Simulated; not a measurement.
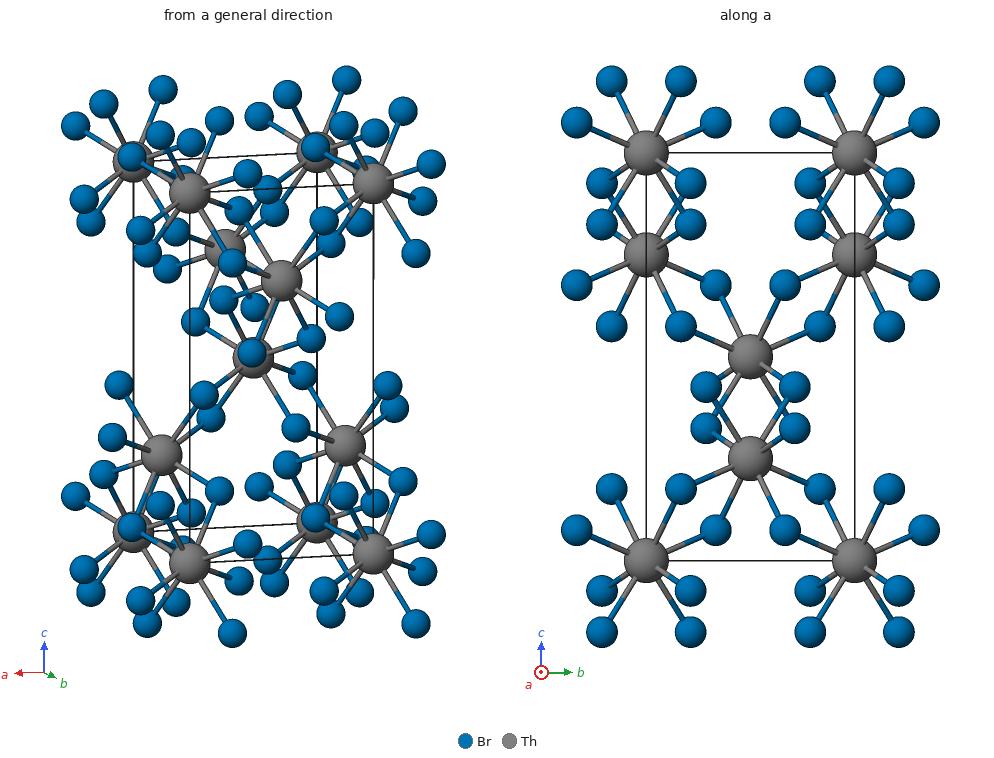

Shown here is a ball-and-stick view of the crystal, taken from a general direction and along the a axis. The conventional unit cell is outlined; an atom on or near a face, edge or corner is repeated at each equivalent position. Some atoms of the next cells are drawn as well.

Lattice: a = 6.981 Å, b = 6.981 Å, c = 13.662 Å, α = 90.00°, β = 90.00°, γ = 90.00°.

The bonds drawn are Br–Th up to 3.71 Å (cut-off distances).

The composition is ThBr$_{4}$.

**Which Bravais lattice does it have?**

Body-centred tetragonal.

**Which space group does it belong to?**

I4_1/a (No. 88), with Br on 16f and Th on 4a.

**What are the neighbours of Th?**

Each Th has eight Br at about 2.9 to 3.1 Å.

**What is the coordination of Br?**

Each Br has two Th in a bent arrangement at about 2.9 to 3.1 Å.

**What extended units do the bonds make?**

The bonds build a three-dimensional framework.

The model was built from a structure listed in the Materials Project. The geometry comes from a coarse first relaxation with DFT PBE, scalar-relativistic, plane waves, PAW.

The PBE fixed-volume relaxation behind this (10 atoms in its input) took 12 s (wall time) on 8 threads (processor not recorded). The command was `dft run input.yaml --threads 8 --pin off --max-ram 12288MiB --backend cpu --events-out ev --progress --plain --runs-dir out`. The program was a development build.
